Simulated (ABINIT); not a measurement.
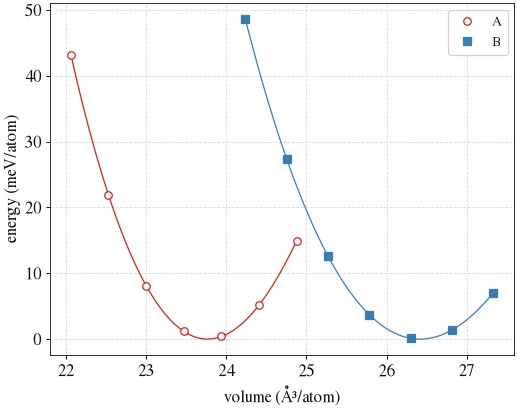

The figure compares two calculations of the energy against volume, each curve from its own zero. The first is for ZrSe₂, space group P-3m1 (No. 164).

The cell holds 3 atoms.

Computed with ABINIT 10.8.3: plane-wave DFT, no spin polarisation; energies at scaled volumes of the given cell, shape and fractions fixed, counted from the fit's minimum, third-order Birch-Murnaghan fit. Level: PBE.

```
         setting                      value
          k mesh                      8×8×5
     occupations                Fermi–Dirac
  smearing width                    0.05 eV
      potentials           JTH PAW PBE v2.0
     wave cutoff                   462.6 eV
program settings  ecut fine grid 925.187 eV
```

In the second, Zr is replaced by Ta on all its sites, which gives TaSe₂ in the same structure. The second calculation uses wave cutoff 517.0163 eV and k mesh 9×9×4.

**Which of A and B is the second calculation, and what did the change do?**

A. The equilibrium volume falls from 26.42 to 23.77 Å³/atom (−10 %) and the bulk modulus rises from 75.4 to 99.6 GPa (+32 %).

For both, limits of the calculation: pressures at fixed basis lie under the slope of the energies; shape and atomic fractions are frozen while scaling, which makes layered, chain and framework solids too stiff.

V0 and the bulk modulus come from third-order Birch–Murnaghan fits.

Of two timed runs behind this (PBE equation of state; inputs of 3 atoms), the shorter took 4.2 min of wall time and the longer 5.7 min, on one thread of Arm Neoverse V1. Launch command: `abinit run.abi > log 2>&1`. The hosts were shared with other jobs.
